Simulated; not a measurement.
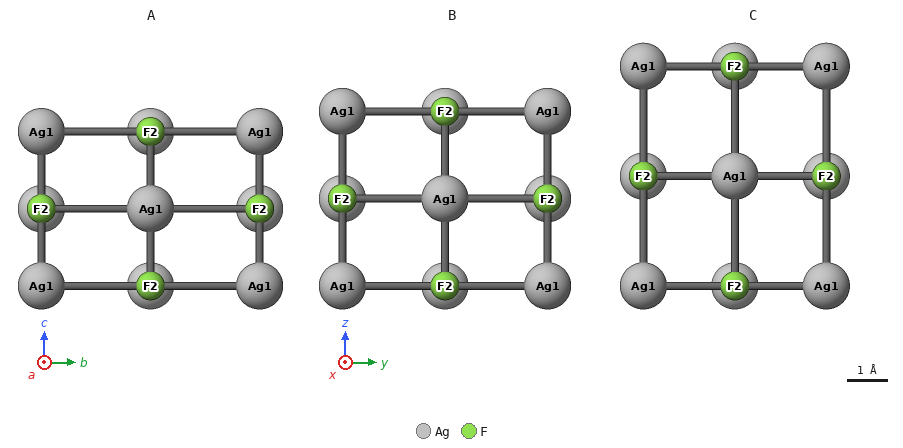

Frames of a one-coordinate scan of solid AgF (Fm-3m). x, y and z are the Cartesian axes of the input. A ball-and-stick model of the conventional cell (4 times the calculation's cell), seen along the a axis. Lengths and directions refer to the drawn axes.

Theory: DFT PBE+D3(BJ), scalar-relativistic, plane waves, PAW. Set-up: plane-wave cutoff 420 eV; k-point mesh 18 × 18 × 18; occupations gaussian; smearing width 0.15 eV; no spin polarisation. Energies (free energies at the smearing named) are counted from the cell as listed in its source, which wasn't relaxed.

Which coordinate changes from frame to frame?

Answer. The ratio of the cell's length along z to its lengths across, counted as 1 for the reference, is changed at fixed volume (a tetragonal or Bain path), with the atoms kept at their fractional coordinates. In the frames the relative ratio is 0.707 (A), 0.85 (B), 1.20 (C). Their energies are 298.1 meV/atom, 36.6 meV/atom, 50.2 meV/atom.

Time and hardware: 5 of the runs behind this (PBE+D3(BJ) single point; inputs of 2 atoms) took 6.9 to 19 s of wall time each (median 17 s), on one thread (processor not recorded). The program was a development build.
